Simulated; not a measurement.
System: La$_{3}$In.

```cif
data_structure
_symmetry_space_group_name_H-M 'P 1'
_symmetry_Int_Tables_number 1
_cell_length_a 5.1766
_cell_length_b 5.1766
_cell_length_c 5.1766
_cell_angle_alpha 90.000
_cell_angle_beta 90.000
_cell_angle_gamma 90.000
_cell_volume 138.72
loop_
_atom_site_label
_atom_site_type_symbol
_atom_site_fract_x
_atom_site_fract_y
_atom_site_fract_z
_atom_site_occupancy
La1 La 0.00000 0.50000 0.50000 1
La2 La 0.50000 0.00000 0.50000 1
La3 La 0.50000 0.50000 0.00000 1
In1 In 0.00000 0.00000 0.00000 1
```

Space group Pm-3m; changed on purpose from its base cell (volume × 1.06).

The calculation used an electronic-structure code, DFT PBE, scalar-relativistic, plane waves, PAW.

**What will maps of the valence pseudo-density and electron localisation function show?**

La–In (3.66 Å): the density is about 0.11 e/Å³ at the midpoint; the ELF is about 0.25 at the midpoint and 0.15 at its lowest between the atoms: no shared electron pair shows on this line.

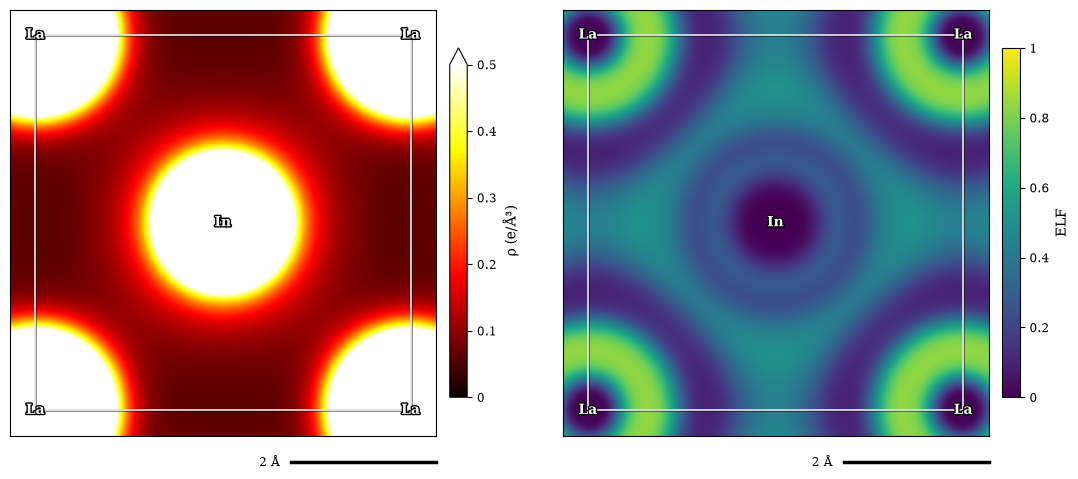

Computed valence pseudo-density and electron localisation function on the (001) plane of the conventional cell, in this order. 

In a PAW calculation such maps are meaningful between the atoms, not at the nuclei.

The PBE single point behind this (4 atoms in its input) needed 6.9 s of wall time on 2 threads (processor not recorded). Command: `dft run input.yaml --threads 2 --pin off --max-ram 5120MiB --backend cpu --events-out ev --progress --plain --runs-dir out`. The program was a development build.
